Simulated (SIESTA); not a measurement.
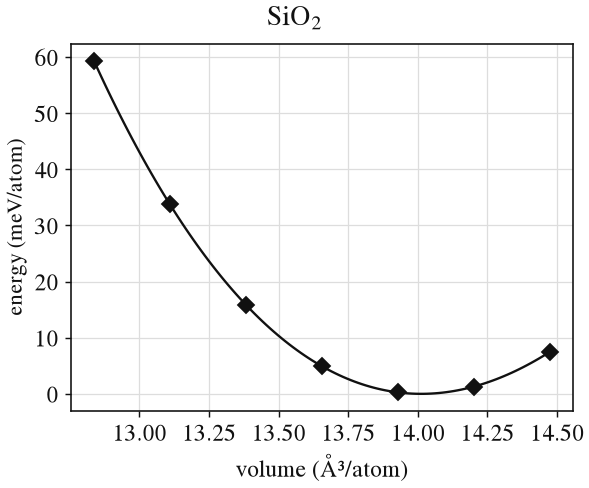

The picture above shows the energy against volume for SiO₂, space group P6_422 (No. 181).

Structure:
```xyz
9
Lattice="5.0605 0.0000 0.0000 -2.5303 4.3825 0.0000 0.0000 0.0000 5.5414" Properties=species:S:1:pos:R:3 pbc="T T T"
Si    2.5303    0.0000    0.0000
Si    1.2651    2.1913    3.6942
Si   -1.2651    2.1913    1.8471
O    -0.9468    3.4683    0.9236
O     0.0000    1.8284    2.7707
O     1.5835    0.9142    4.6178
O     3.4770    0.9142    0.9236
O     2.5303    2.5541    2.7707
O     0.9468    3.4683    4.6178
```

Computed with SIESTA 5.4.2: DFT in numerical atomic orbitals with pseudopotentials, no spin polarisation; energies at scaled volumes of the given cell, shape and fractions fixed, counted from the fit's minimum, third-order Birch-Murnaghan fit. Level: PBEsol.

- k mesh: 4×4×4
- occupations: Fermi–Dirac
- smearing width: 0.05 eV
- potentials: PseudoDojo 0.4 standard, converted to PSML, two zetas on semicore shells
- program settings: basis DZP, mesh cutoff 800 Ry

From this curve and the settings, what does the calculation give for the pressure at the same points?

The pressure falls from 17.45 GPa at volume 12.84 Å³/atom to −5.07 GPa at 14.47 Å³/atom, and changes sign near 14.02 Å³/atom.

```
volume (Å³/atom)  pressure (GPa)
           12.84           17.45
           13.11           12.69
           13.38            8.40
           13.66            4.52
           13.93            1.02
           14.20           -2.16
           14.47           -5.07
```

Keep in mind: mulliken charges mean little with such far-reaching orbitals; the atomic fractions, and in a volume scan the shape, are frozen while scaling, which makes layered, chain and framework solids too stiff.

Time and hardware: the PBEsol equation of state behind this (9 atoms in its input) took 10 min of wall time on one thread of Arm Neoverse V2. The host was shared with other jobs.
